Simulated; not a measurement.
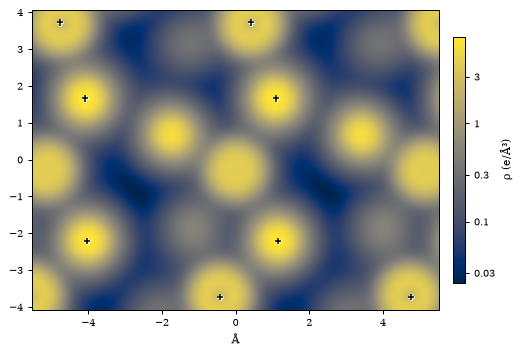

The valence charge density (pseudo) on a plane through atoms (crosses mark nuclei in the plane).

Computed with Kohn-Sham DFT of a periodic cell, exchange-only PBE, built-in PAW.

Candidates:
A. ZrO2, a = 5.18 Å, b = 5.24 Å, c = 5.36 Å, α = 90.00°, β = 99.16°, γ = 90.00°. Space group P2₁/c; computed pressure about 19 GPa in this cell.
B. CdS, a = 4.07 Å, b = 4.07 Å, c = 6.60 Å, α = 90.00°, β = 90.00°, γ = 120.00°. Space group P6₃mc; computed pressure about 16 GPa in this cell.

Which system is this?

Candidate A: ZrO2 on the (011) plane of the conventional cell, which holds Zr and O. Zr–O (2.17 Å): ρ is about 0.57 e/Å³ halfway.

Cost: of two timed runs behind this, the shorter took 3 s of wall time and the longer 15 s, on 2 threads of Arm Neoverse V1 or Arm Neoverse V2. Shared hosts; development build.
